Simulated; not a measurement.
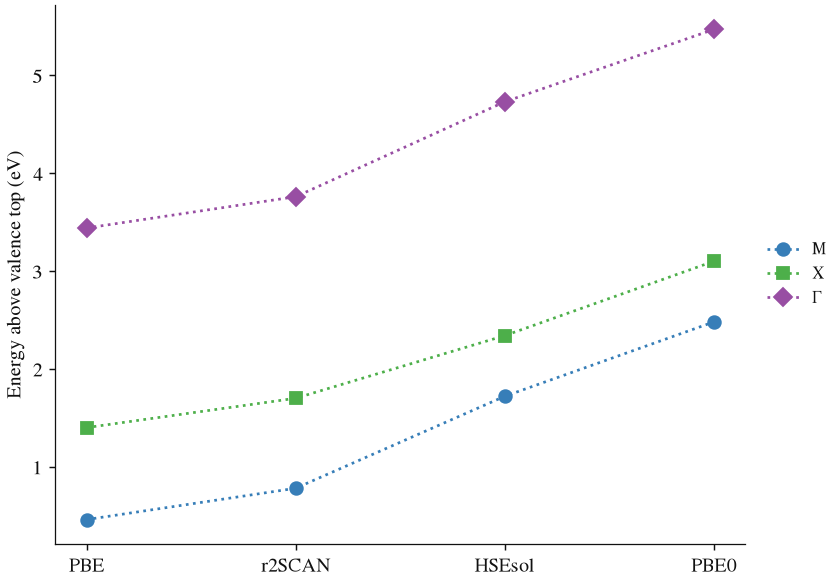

Lowest conduction level at each named k point, counted from the valence-band top at M, by several methods on one cell of PtS, space group P4_2/mmc (No. 131), 4 atoms in the cell; a = 3.494 Å, c = 6.116 Å (tetragonal axes). All runs are without spin-orbit coupling and carry no moments. In some of the methods the smallest gap lies off these points.

Does HSEsol shift these levels rigidly from PBE?

The shifts are +1.26 eV at M, +0.94 eV at X and +1.29 eV at Γ: a spread of 0.36 eV on a mean of 1.16 eV, so one shift describes them only roughly.

How do the methods rank at M?

From low to high: PBE 0.46, r2SCAN 0.78, HSEsol 1.72, PBE0 2.48 eV.

Do the methods agree on which of these conduction levels is lowest?

Yes: all put it at M.

| method | program | M (eV) | X (eV) | Γ (eV) |
| --- | --- | --- | --- | --- |
| PBE | unnamed code | 0.46 | 1.40 | 3.44 |
| r2SCAN | unnamed code | 0.78 | 1.70 | 3.76 |
| HSEsol | unnamed code | 1.72 | 2.34 | 4.73 |
| PBE0 | unnamed code | 2.48 | 3.10 | 5.47 |

Settings. PBE: built-in PAW, 8×8×5 k mesh, 420 eV cutoff, Gaussian smearing of 0.016 eV. r2SCAN: built-in PAW, 8×8×5 k mesh, 500 eV cutoff, Fermi-Dirac smearing of 0.05 eV. HSEsol: built-in PAW, 4×4×3 k mesh, 420 eV cutoff, Fermi-Dirac smearing of 0.05 eV. PBE0: built-in PAW, 6×6×4 k mesh, 420 eV cutoff, Fermi-Dirac smearing of 0.05 eV.

These are four of the 16 methods that were run on this cell. Spin-orbit coupling is left out, which matters for Pt. The cell comes from a database of computed structures, and whether it is the stable form of this composition wasn't checked. r2SCAN, HSEsol and PBE0: the PAW data sets were made with another functional. LDA, GGA and most meta-GGA functionals understate gaps. HSEsol: the k mesh is coarse, so the values aren't converged, least of all with exact exchange. Over all k points computed the smallest gap is 1.61 eV in HSEsol and 2.33 eV in PBE0.

Wall time of the runs with 4 atoms in the input: PBE single point, 3.6 s on one thread; r2SCAN single point, 8.5 s on one thread; HSEsol band structure, 29 s on one NVIDIA H100 GPU, with 2 threads; PBE0 band structure, 62 s on one NVIDIA H100 GPU, with 2 threads. They ran on 1 to 2 threads of AMD EPYC 7R13 (Zen 3) or Intel Xeon at 2.3 GHz, plus one NVIDIA H100 GPU for 2 of the runs. The times give a sense of scale, and aren't a controlled comparison. The hosts were shared, so the times are rough. The program was a development build.
